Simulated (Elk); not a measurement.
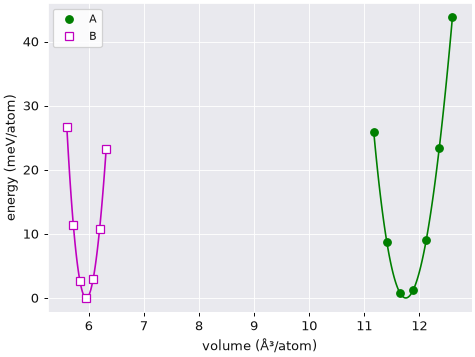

The figure compares two calculations of the energy against volume, each curve from its own zero. The first is for RuN, space group F-43m (No. 216).

The cell holds 2 atoms.

Computed with Elk 11.2.3 (patched build): all-electron LAPW DFT, no spin polarisation; energies at scaled volumes of the given cell, shape and fractions fixed, counted from the fit's minimum, third-order Birch-Murnaghan fit. Level: PBE.

k mesh 10×10×10; occupations Fermi–Dirac; smearing width 0.05 eV; potentials APW+lo converged; program settings rgkmax 10.

In the second, Ru is replaced by B on all its sites, which gives BN in the same structure. The second calculation uses k mesh 13×13×13.

### Which of A and B is the second calculation, and what did the change do?

B. The equilibrium volume falls from 11.75 to 5.96 Å³/atom (−49 %) and the bulk modulus rises from 262 to 372 GPa (+42 %).

V0 and the bulk modulus come from third-order Birch–Murnaghan fits.

Run times: of two timed runs behind this (PBE single point; inputs of 2 atoms), the shorter took 17 min of wall time and the longer 28 min, on 4 threads of Arm Neoverse V1 or Arm Neoverse V2. Launch command: `OMP_NUM_THREADS=4 elk`. The hosts were shared with other jobs, which can slow a run.
